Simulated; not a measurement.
Read the following structure.

```cif
data_structure
_symmetry_space_group_name_H-M 'P 1'
_symmetry_Int_Tables_number 1
_cell_length_a 4.0864
_cell_length_b 4.0864
_cell_length_c 4.6613
_cell_angle_alpha 90.000
_cell_angle_beta 90.000
_cell_angle_gamma 120.000
_cell_volume 67.41
loop_
_atom_site_label
_atom_site_type_symbol
_atom_site_fract_x
_atom_site_fract_y
_atom_site_fract_z
_atom_site_occupancy
Ca1 Ca 0.00000 0.00000 0.03170 1
Al1 Al 0.66667 0.33333 0.49058 1
Si1 Si 0.33333 0.66667 0.51021 1
H1 H 0.66667 0.33333 0.11042 1
```

**Interpret the file: composition, symmetry and coordination.**

The stoichiometry is CaAlSiH. Space group: P3m1 (No. 156). Lattice: primitive hexagonal. Cell content 1 Ca, 1 Al, 1 Si, 1 H; Z = 1. The neighbours of Al are three Si and one H (2.36 Å to Si, 1.77 Å to H). Each Si has six Ca and three Al (3.25 to 3.39 Å to Ca, 2.36 Å to Al). Around each H lie three Ca and one Al in a distorted tetrahedral arrangement (2.39 Å to Ca, 1.77 Å to Al). With all bonds counted the structure is a three-dimensional framework. Leaving out the bonds to Ca, what remains is AlSiH layers parallel to (001).

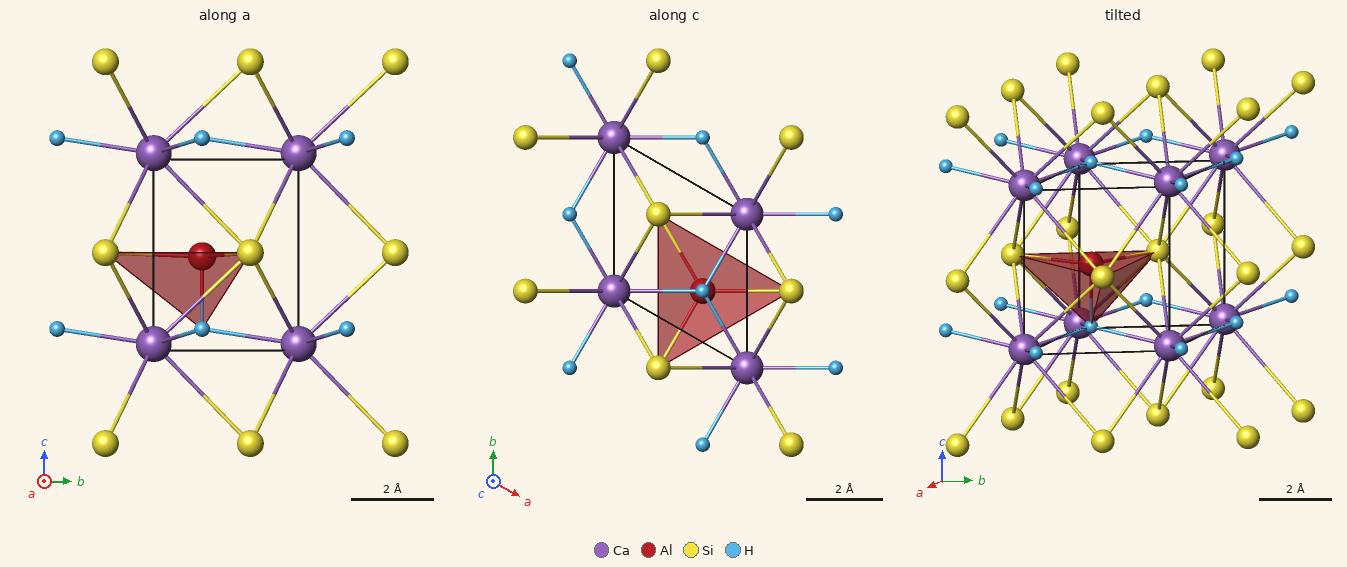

Polyhedral drawing of the structure, looking along the a axis, along the c axis and slightly off an axis. The conventional unit cell is drawn as a box. A few atoms beyond the faces are included. Colours: calcium purple, aluminium red, silicon yellow, hydrogen blue.

The initial geometry was a structure listed in the Materials Project, with elements exchanged, so it need not be a known form of the compound. The cell was then strained or its atoms displaced on purpose. It went into a calculation with the program.

At this level of theory the cell isn't at rest (force components up to 0.9 eV/Å), so its distances can differ from those at equilibrium, the more so the softer the solid.

The PBE single point behind this (4 atoms in its input) took 15 s (wall time) on one thread (processor not recorded). Launch command: `dft run input.yaml --threads 1 --pin off --max-ram 1331MiB --backend cpu --events-out ev --progress --plain --runs-dir out`. The program was a development build.
